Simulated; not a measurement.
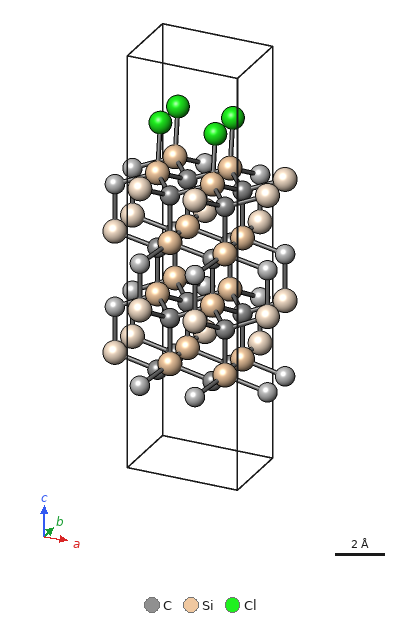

*The starting structure (ball-and-stick view of the 2 × 2 repeat of the cell, with the vacuum cut short, seen slightly off an axis; neighbours outside the cell are drawn fainter).*

Near neighbours in the crystal (not all of them lie inside the picture): C has 3 Si at 1.89 Å; Si has 4 C at 1.88 to 1.97 Å; C has 4 Si at 1.87 to 1.97 Å; Si has 3 C at 1.87 Å and 1 Cl at 2.05 Å; Cl has 1 Si at 2.05 Å.

## Run report: Si₄C₄Cl, geometry relaxation

The run: geometry relaxation of Si₄C₄Cl (slab, 9 atoms in the cell). Method and program: DFT, PBE, plane waves, PAW, PAW set soft_1.

The structure derives from an entry of the Crystallography Open Database. The input holds or restrains some coordinates.

Input file
```yaml
crystal:
  lattice:
    - [3.0920147208, 0.0, 0.0]
    - [-1.5460073604, 2.6777632971, 0.0]
    - [0.0, 0.0, 23.7337106667]
  atoms:
    - { symbol: C, position: [0.3333333333, 0.6666666667, 0.1685366463] }
    - { symbol: Si, position: [0.6666666667, 0.3333333333, 0.1950728568] }
    - { symbol: C, position: [0.6666666667, 0.3333333333, 0.2754272413] }
    - { symbol: Si, position: [0.3333333333, 0.6666666667, 0.3019634518] }
    - { symbol: C, position: [0.3333333333, 0.6666666667, 0.3835926047] }
    - { symbol: Si, position: [0.6666666667, 0.3333333333, 0.4085741933] }
    - { symbol: C, position: [0.6666666667, 0.3333333333, 0.4915765751] }
    - { symbol: Si, position: [0.3333333333, 0.6666666667, 0.5154571419] }
    - { symbol: Cl, position: [0.3333333333, 0.8333333333, 0.5992150441], spin: 1.0 }
basis:
  ecutwfc: 420
kpoints:
  mp_grid: { grid: [9, 9, 1] }
hamiltonian:
  xc: pbe
  pseudopotentials: { kind: paw, paw: { folder: soft_1 } }
scf:
  occupations: { method: gaussian, width: 0.05 }
  NELM: 400
  max_iter: 50
output:
  forces: true
  eigenvalues: true
magnetization:
  spin_polarized: true
relax:
  adjacent_minimum: "off"
  f_tol: 0.025
  max_steps: 16
  constraints: [{ sites: [0, 1, 2, 3, 4, 5, 6, 7] }, { sites: [8], fix: xy }]
efield:
  axis: 3
  dipole_correction: true
  ramp_width: 0.04
```

Hardware: 1 thread of Intel Xeon (Granite Rapids), 32 GiB of memory available, shared host.

Run as:
```bash
dft run input.yaml --threads 1 --pin off --max-ram 3072MiB --backend cpu --events-out ev --progress --plain --runs-dir out
```

The program's output
```
Error: YAML parse error: error: line 25 column 3: unknown field `NELM`, expected one of max_iter, algorithm, n_extra_bands, self_checks, convergence, lower_state_search, omitted_lower_state_checks, lower_solution_reach, mixing, occupations, eigensolver, initial_density, exx
  --> <input>:25:3
   |
23 | scf:
24 |   occupations: { method: gaussian, width: 0.05 }
25 |   NELM: 400
   |   ^ unknown field `NELM`, expected one of max_iter, algorithm, n_extra_bands, self_checks, convergence, lower_state_search, omitted_lower_state_checks, lower_solution_reach, mixing, occupations, eigensolver, initial_density, exx
26 |   max_iter: 50
27 | output:
   |
```

Outcome

- outcome: refused by the program

Diagnosis

This input holds a deliberate fault: a keyword of another program (`scf.NELM`). The program refused the input: “YAML parse error: error: line 25 column 3: unknown field `NELM`, expected one of max_iter, algorithm, n_extra_bands, self_checks, convergence, lower_state_search, omitted_lower_state_checks, lower_solution_reach, mixing, occupations, eigensolver, initial_density, exx --> <input>:25:3 | 23 | scf: 24 | occupations: { …”

The run behind this (9 atoms in its input) lasted 0.02 s of wall time on one thread of Intel Xeon 6975P-C (Granite Rapids). The machine was shared, so the time is rough. The program was a development build.
